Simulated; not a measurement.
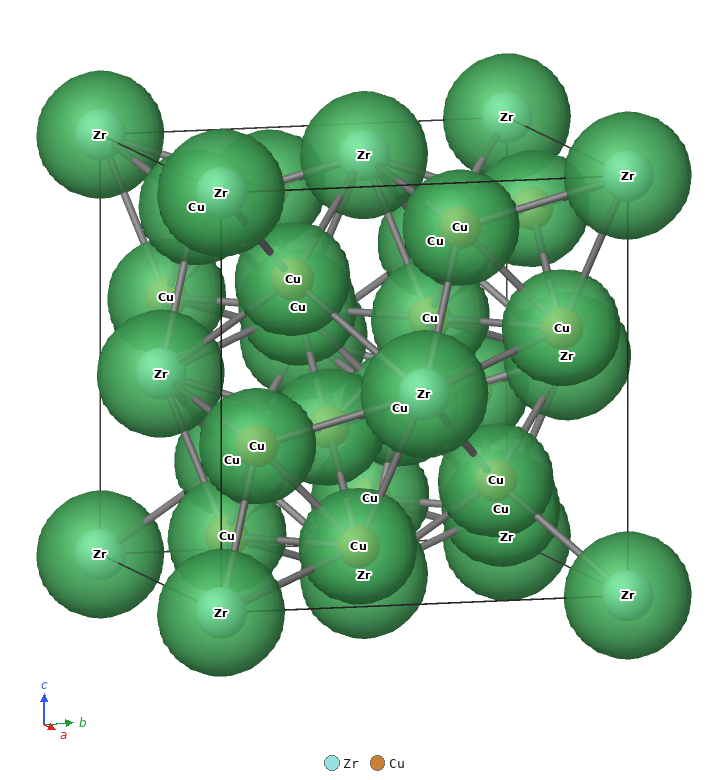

Figure 1: ZrCu5. Isosurface of the valence charge density (pseudo) at 0.5 e/Å³ (green), seen slightly off an axis. Sticks mark near contacts.

Space group F-43m; computed pressure about −3 GPa in this cell; computed without spin polarisation.

Computed with DFT r2SCAN, scalar-relativistic, plane waves, PAW.

Core electrons are frozen (PAW), and the valence fields are smoothed inside the atomic spheres.

```cif
data_structure
_symmetry_space_group_name_H-M 'P 1'
_symmetry_Int_Tables_number 1
_cell_length_a 6.8700
_cell_length_b 6.8700
_cell_length_c 6.8700
_cell_angle_alpha 90.000
_cell_angle_beta 90.000
_cell_angle_gamma 90.000
_cell_volume 324.24
loop_
_atom_site_label
_atom_site_type_symbol
_atom_site_fract_x
_atom_site_fract_y
_atom_site_fract_z
_atom_site_occupancy
Zr1 Zr 0.50000 0.50000 0.00000 1
Zr2 Zr 0.00000 0.50000 0.50000 1
Zr3 Zr 0.00000 0.00000 0.00000 1
Zr4 Zr 0.50000 0.00000 0.50000 1
Cu1 Cu 0.75000 0.75000 0.25000 1
Cu2 Cu 0.25000 0.75000 0.75000 1
Cu3 Cu 0.25000 0.25000 0.25000 1
Cu4 Cu 0.75000 0.25000 0.75000 1
Cu5 Cu 0.12500 0.87500 0.37500 1
Cu6 Cu 0.62500 0.87500 0.87500 1
Cu7 Cu 0.62500 0.37500 0.37500 1
Cu8 Cu 0.12500 0.37500 0.87500 1
Cu9 Cu 0.12500 0.62500 0.12500 1
Cu10 Cu 0.62500 0.62500 0.62500 1
Cu11 Cu 0.62500 0.12500 0.12500 1
Cu12 Cu 0.12500 0.12500 0.62500 1
Cu13 Cu 0.37500 0.62500 0.37500 1
Cu14 Cu 0.87500 0.62500 0.87500 1
Cu15 Cu 0.87500 0.12500 0.37500 1
Cu16 Cu 0.37500 0.12500 0.87500 1
Cu17 Cu 0.37500 0.87500 0.12500 1
Cu18 Cu 0.87500 0.87500 0.62500 1
Cu19 Cu 0.87500 0.37500 0.12500 1
Cu20 Cu 0.37500 0.37500 0.62500 1
```

Which contacts does the surface bridge?

At this value the density breaks into separate islands; it holds about 85 % of the electrons treated as valence (semicore included). It bridges none of the near contacts. It is pinched off along the sampled Cu–Cu (2.43 Å), Zr–Cu (2.85 Å) and Zr–Cu (2.97 Å) contacts. On the grid the lowest density along these lines, outside the cores, is 0.34 e/Å³ (Cu–Cu, 2.43 Å), 0.21 e/Å³ (Zr–Cu, 2.85 Å) and 0.19 e/Å³ (Zr–Cu, 2.97 Å).

Does the calculation give a band gap?

It has no gap at the Fermi level at this level of theory.

Timing: the r2SCAN single point behind this (6 atoms in its input) took 69 s on one thread of Arm Neoverse V2, with a peak memory of 0.61 GiB. Command: `dft run input.yaml --threads 1 --pin off --max-ram 2560MiB --backend cpu --events-out ev --progress --plain --runs-dir out`. The host was shared, so the time is rough. The program was a development build.
